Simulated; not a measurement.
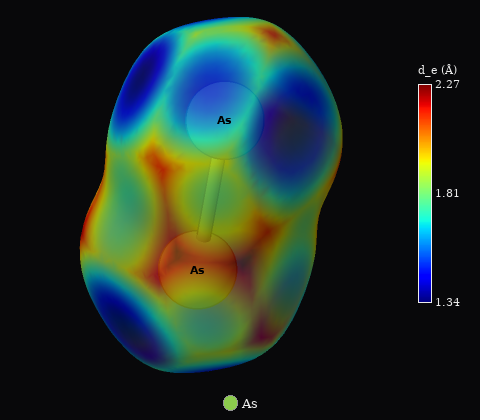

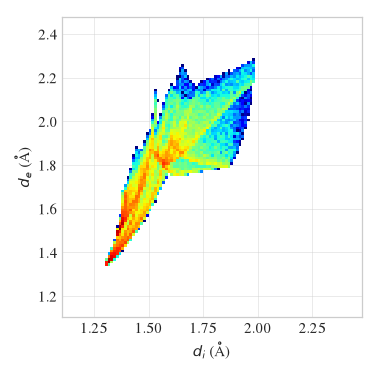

Hirshfeld surface computed for one As$_{2}$ unit (covalently bonded non-metal atoms) in NbAs2 in space group C2/m, coloured by d_e. The second picture is its fingerprint plot, coloured by area on a logarithmic scale (blue little, red much).

The surface is where the fragment's share of the procrystal density (the sum of the densities of spherically averaged neutral Hartree-Fock atoms) equals one half. d_i and d_e are the distances from the surface to the nearest nucleus inside and outside. From Rb on the atoms have core potentials, so only their outer electrons count.

Source of the atomic positions: coordinates from a relaxation with DFT, PBEsol, plane waves, PAW.

```cif
data_structure
_symmetry_space_group_name_H-M 'P 1'
_symmetry_Int_Tables_number 1
_cell_length_a 9.3338
_cell_length_b 3.3625
_cell_length_c 7.7715
_cell_angle_alpha 90.000
_cell_angle_beta 119.397
_cell_angle_gamma 90.000
_cell_volume 212.50
loop_
_atom_site_label
_atom_site_type_symbol
_atom_site_fract_x
_atom_site_fract_y
_atom_site_fract_z
_atom_site_occupancy
Nb1 Nb 0.65677 0.50000 0.19556 1
Nb2 Nb 0.34323 0.50000 0.80444 1
As1 As 0.90519 0.50000 0.10819 1
As2 As 0.09481 0.50000 0.89181 1
As3 As 0.85885 0.00000 0.47169 1
As4 As 0.14115 0.00000 0.52831 1
Nb3 Nb 0.15677 0.00000 0.19556 1
Nb4 Nb 0.84323 0.00000 0.80444 1
As5 As 0.40519 0.00000 0.10819 1
As6 As 0.59481 0.00000 0.89181 1
As7 As 0.35885 0.50000 0.47169 1
As8 As 0.64115 0.50000 0.52831 1
```

Question: What is the shortest distance from the fragment to an atom outside it?

Answer: As–Nb, 2.65 Å.

Question: How is the surface shared among contacts (nearest atom inside ··· nearest atom outside)?

Answer: As···As 56 %, As···Nb 44 %. The surface faces 18 neighbours with more than 2 % of its area each: 12 As + 6 Nb.

Question: Give the size and shape of the surface.

Answer: It encloses about 30.1 Å³, has an area of about 50 Å² and a globularity of 0.94 (1 for a sphere).

Question: Where does the fingerprint reach closest to the origin?

Answer: The smallest d_i + d_e is about 2.6 Å, which belongs to the shortest contact, As···Nb at 2.65 Å; d_e runs from 1.34 to 2.27 Å.

The PBEsol relaxation behind this (6 atoms in its input) took 46 s of wall time on 2 threads of AMD EPYC 7R13 (Zen 3), with a peak memory of 0.86 GiB. The command was `dft run input.yaml --threads 2 --pin off --max-ram 20275MiB --backend cpu --events-out ev --progress --plain --runs-dir out`. The host was shared, so the time is rough. The program was a development build.
